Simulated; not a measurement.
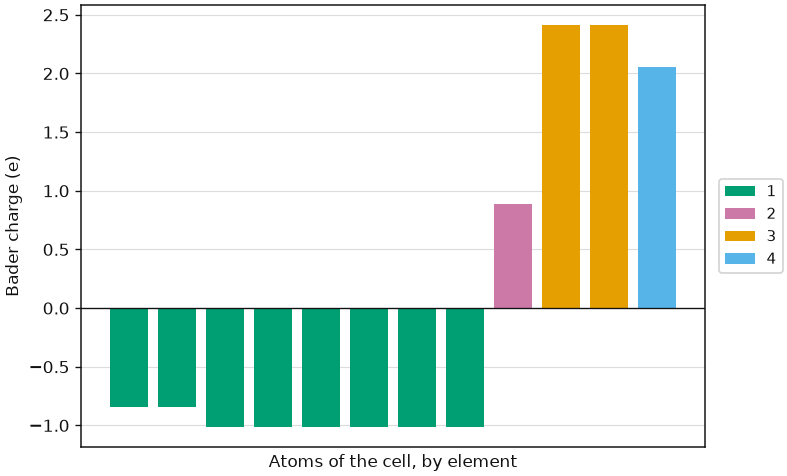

Bader charges of the atoms (positive: electrons lost).

Structure: RbInMo₂O₈, space group P-3m1 (No. 164), 12 atoms in the cell.

Level of theory: DFT with PBE, PAW plane waves, no spin polarisation, 5×5×4 k mesh, 420 eV cutoff, Fermi-Dirac smearing of 0.1 eV.

**Which number is which element?**

1 is O; 2 is Rb; 3 is Mo; 4 is In. The Bader charges are Mo +2.42 e, In +2.06 e, Rb +0.89 e and O from −1.02 to −0.84 e.

The atoms aren't at rest in this cell (largest force 6.0 eV/Å), so the relaxed material can differ. The cell is at −10 GPa in this functional.

Time and hardware: the run behind this (12 atoms in its input) took 1.8 min of wall time on one thread (processor not recorded). The program was a development build.
